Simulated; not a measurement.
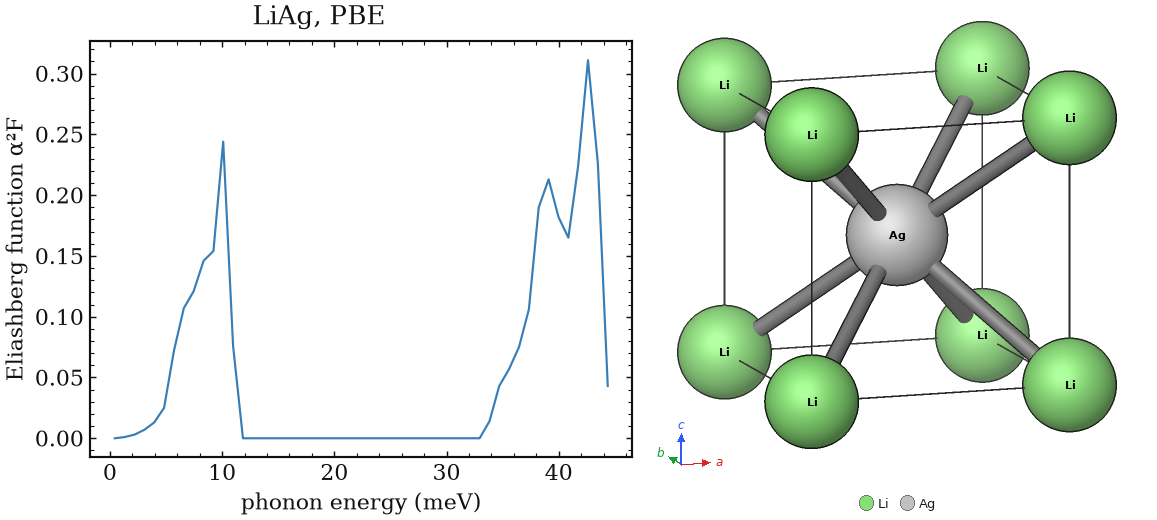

The figure shows the Eliashberg function α²F against phonon energy for LiAg, space group Pm-3m (No. 221). The cell is drawn beside the plot.

Cell as given: a = 3.169 Å, b = 3.169 Å, c = 3.169 Å, α = 90.00°, β = 90.00°, γ = 90.00°; 2 atoms.

How it was computed, with an electronic-structure code: plane-wave density functional theory, PAW datasets, Methfessel-Paxton smearing 0.2 eV: Eliashberg function alpha2F from a displaced supercell, averaged over each step of the axis. Level: PBE, no spin polarisation.

- PAW set: soft_2
- wave cutoff: 420 eV
- k mesh: 10×10×10
- supercell: (2, 2, 2)
- fine mesh: 20×20×20

### Where are the peaks of the Eliashberg function, and where does it end?

The strongest peak lies near 42.6 meV, with others near 10.1 and 39.1 meV; the spectrum ends near 44.8 meV.

Keep in mind: not converged in the fine mesh; small supercell, couplings not converged in it.

The PBE phonon run behind this took 29 s of wall time on 8 threads of Arm Neoverse V1, with a peak memory of 1.8 GiB. The host was shared, and the program was a development build.
